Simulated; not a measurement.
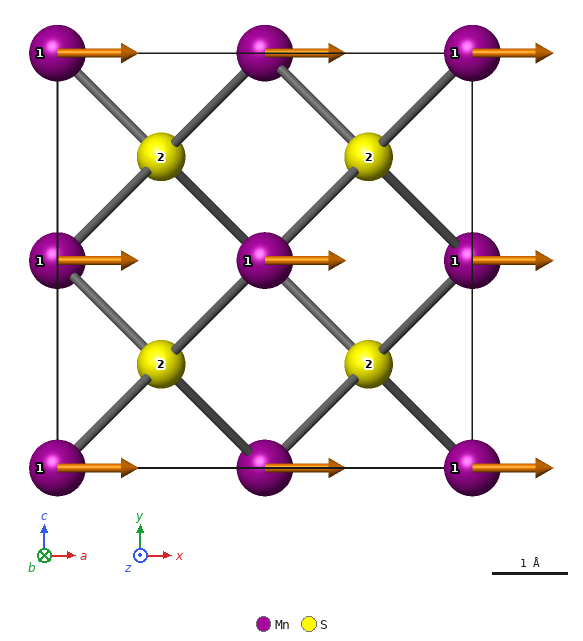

Crystalline MnS (F-43m): the whole Mn sublattice is shifted rigidly, along Cartesian [1 0 0], all else fixed. The picture shows the reference cell. The orange arrows give the direction of positive displacement. Style: ball-and-stick. Shown: the conventional cell (4 times the calculation's cell), along the b axis. Lengths and directions refer to the drawn axes.

All numbers below come from DFT r2SCAN, scalar-relativistic, plane waves, PAW. Set-up: plane-wave cutoff 500 eV; k-point mesh 10 × 10 × 10; occupations gaussian; smearing width 0.05 eV; collinear spin. Energies (free energies at the smearing named) are counted from the cell as listed in its source, which wasn't relaxed.

Input file:
```yaml
crystal:
  lattice:
    - [0.0, 2.8, 2.8]
    - [2.8, 0.0, 2.8]
    - [2.8, 2.8, 0.0]
  atoms:
    - { symbol: Mn, position: [0.0, 0.0, 0.0], spin: 4.73 }
    - { symbol: S, position: [0.75, 0.75, 0.75], spin: 0.12 }
basis:
  ecutwfc: 500
kpoints:
  mp_grid: { grid: [10, 10, 10] }
hamiltonian:
  xc: r2scan
scf:
  occupations: { method: gaussian, width: 0.05 }
output:
  forces: true
  stress: true
  eigenvalues: true
  populations: true
  write_density: true
  write_potential: true
  elf: true
  volumetric_format: npy
magnetization:
  spin_polarized: true
```

Launched with:
```bash
dft run input.yaml --threads 1 --pin off --max-ram 2560MiB --backend cpu --events-out ev --progress --plain --runs-dir out
```

### Give the energy at each point (the displacement: −0.3000, −0.2250, −0.1500, −0.0750, 0.0000, 0.0375, 0.0750, 0.1125, 0.1500, 0.1875, 0.2250, 0.2625, 0.3000 Å).

| displacement (Å) | ΔE (meV/cell) |
| --- | --- |
| −0.3000 | 249.4 |
| −0.2250 | 142.4 |
| −0.1500 | 64.0 |
| −0.0750 | 16.1 |
| 0.0000 | 0.0 |
| 0.0375 | 4.0 |
| 0.0750 | 16.1 |
| 0.1125 | 36.1 |
| 0.1500 | 64.0 |
| 0.1875 | 99.5 |
| 0.2250 | 142.4 |
| 0.2625 | 192.5 |
| 0.3000 | 249.4 |

Points that are alike by symmetry were computed once.

The lowest computed point lies at the displacement 0.00 Å (0.0 meV/cell). A fit over the points gives a curvature at zero of about 5.7 eV/Å² per cell. The well is symmetric. At the highest point the shortest interatomic distance is 2.27 Å, against 2.42 Å in the reference. The distortion takes the space group from F-43m to Imm2.

Cost: 9 of the runs behind this (r2SCAN single point; inputs of 2 atoms) took 28 s to 1.9 min of wall time each (median 1.7 min), on one thread of Arm Neoverse V1. The hosts were shared with other jobs. The program was a development build.
